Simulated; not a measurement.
System: TaRu, space group P4/mmm (No. 123).

The given structure:
```yaml
crystal:
  lattice:
    - [3.05300, 0.00000, 0.00000]
    - [0.00000, 3.05300, 0.00000]
    - [0.00000, 0.00000, 3.38900]
  atoms:
    - { symbol: Ta, position: [0.50000, 0.50000, 0.50000] }
    - { symbol: Ru, position: [0.00000, 0.00000, 0.00000] }
```

Method: periodic Kohn-Sham DFT of a crystal at fixed atoms, scaled to the stated factor times the given cell; pressure positive in compression, energy less spherical unpolarised free atoms. Level: LDA.

method all-electron LAPW; relativity scalar; k mesh 11×11×10; occupations Fermi–Dirac; smearing width 0.05 eV; basis error target 0.5 (meV/atom); nucleus Gaussian.

V(given) is 15.79 Å³/atom.

What does the calculation give for the energy less free atoms and pressure against V/V(given)? The V/V(given) takes the values 0.96, 0.99, 1.02, 1.06.

The energy less free atoms rises from −11.0387 eV/atom at V/V(given) 0.96 to −10.9191 eV/atom at 1.06. The pressure falls from 0.4 GPa at V/V(given) 0.96 to −22.6 GPa at 1.06, and changes sign near 0.96.

| V/V(given) | energy less free atoms (eV/atom) | pressure (GPa) |
| --- | --- | --- |
| 0.96 | −11.0387 | 0.4 |
| 0.99 | −11.0274 | −7.8 |
| 1.02 | −10.9935 | −14.9 |
| 1.06 | −10.9191 | −22.6 |

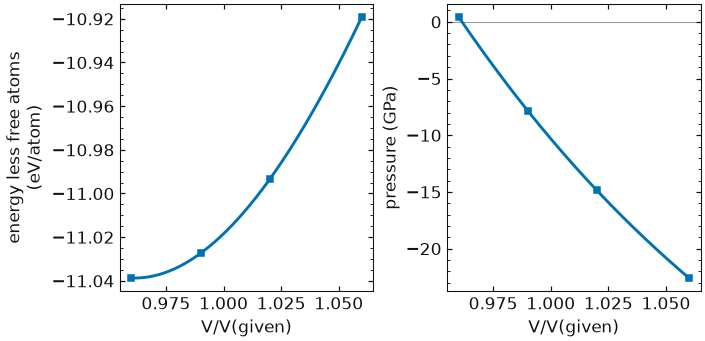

Caveats: no spin-orbit coupling on heavy atoms; shape and atomic fractions are frozen while scaling, which makes layered, chain and framework solids too stiff.

Cost: 4 timed runs behind this (inputs of 2 atoms) needed 78 to 83 s of wall time each, on one thread of Arm Neoverse V2. Launch command: `dft run input.yaml --threads 1 --pin off --max-ram 3072MiB --backend cpu --events-out ev --progress --plain --runs-dir out`. The hosts were shared with other jobs. The program was a development build.
